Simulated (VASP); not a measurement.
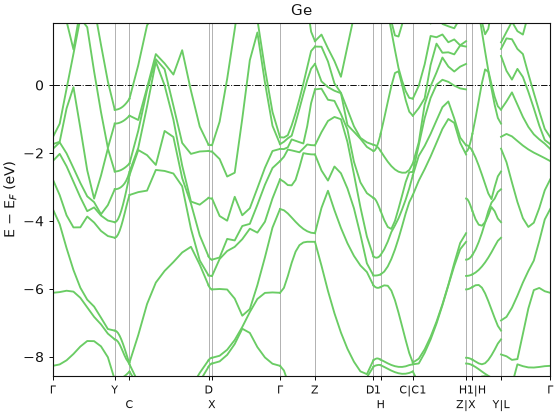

Band structure. Energies are counted from the Fermi level.

The VASP input:

INCAR:
```
PREC = Accurate
ENCUT = 520
EDIFF = 1E-7
ISMEAR = -1
SIGMA = 0.05
LREAL = False
LASPH = True
NELM = 100
ALGO = Normal
ISIF = 2
LWAVE = False
LCHARG = False
GGA = RE
```

KPOINTS:
```
regular mesh
0
Gamma
  5 5 5
```

POSCAR:
```
Ge
1.0
    0.0000000000      2.8857400000      5.1156650000
    2.6304970000      0.0000000000      5.1156650000
    2.6304970000      2.8857400000      0.0000000000
Ge
4
Direct
    0.7264900000      0.2735100000      0.7264900000
    0.2735100000      0.7264900000      0.2735100000
    0.2181330000      0.2181330000      0.7818670000
    0.7818670000      0.7818670000      0.2181330000
```

KPOINTS_OPT:
```
path GYCDXGZD1HC,C1Z,XH1,HY,LG
10
line-mode
reciprocal
 0.0000000000  0.0000000000  0.0000000000  G
 0.5000000000  0.0000000000  0.5000000000  Y

 0.5000000000  0.0000000000  0.5000000000  Y
 0.5000000000  0.1083705569  0.6083705569  C

 0.5000000000  0.1083705569  0.6083705569  C
 0.0286819066  0.5000000000  0.5286819066  D

 0.0286819066  0.5000000000  0.5286819066  D
 0.0000000000  0.5000000000  0.5000000000  X

 0.0000000000  0.5000000000  0.5000000000  X
 0.0000000000  0.0000000000  0.0000000000  G

 0.0000000000  0.0000000000  0.0000000000  G
 0.5000000000  0.5000000000  0.0000000000  Z

 0.5000000000  0.5000000000  0.0000000000  Z
 0.9713180934  0.5000000000  0.4713180934  D1

 0.9713180934  0.5000000000  0.4713180934  D1
 0.9098640972  0.4098640972  0.5000000000  H

 0.9098640972  0.4098640972  0.5000000000  H
 0.5000000000  0.1083705569  0.6083705569  C

 0.5000000000  0.8916294431  0.3916294431  C1
 0.5000000000  0.5000000000  0.0000000000  Z

 0.0000000000  0.5000000000  0.5000000000  X
 0.0901359028  0.5901359028  0.5000000000  H1

 0.9098640972  0.4098640972  0.5000000000  H
 0.5000000000  0.0000000000  0.5000000000  Y

 0.5000000000  0.5000000000  0.5000000000  L
 0.0000000000  0.0000000000  0.0000000000  G
```

System: Ge, space group Fmmm (No. 69), 4 atoms in the primitive cell.

Level of theory: revPBE, VASP PAW PBE potentials, release 64 (Ge_d), no spin polarisation, no spin-orbit coupling, 5×5×5 k mesh, 520 eV cutoff, Fermi-Dirac smearing of 0.05 eV; code VASP 6.6.1.

> Is there a gap at the Fermi level?

A metal: bands cross the Fermi level along this path.

The PAW data sets were made with another functional. The k mesh is thin for a metal, so its Fermi level is uncertain by some hundredths of an eV. This isn't the form of Ge at room conditions, which is diamond. Bands are joined in order of energy, so crossings between the computed points show as kinks or gaps. In reduced coordinates of the cell that was run, Y is (0.5, 0, 0.5), C is (0.5, 0.108, 0.608), D is (0.029, 0.5, 0.529), X is (0, 0.5, 0.5), Z is (0.5, 0.5, 0), D1 is (0.971, 0.5, 0.471), H is (0.91, 0.41, 0.5), C1 is (0.5, 0.892, 0.392), H1 is (0.09, 0.59, 0.5) and L is (0.5, 0.5, 0.5).

Time and hardware: the revPBE band structure behind this (4 atoms in its input) took 6.5 min (wall time) on one MPI rank of Intel Xeon Platinum 8559C (Emerald Rapids). Launch command: `mpirun -np 1 vasp_std > vasp.out`. The host was shared, so the time is rough.
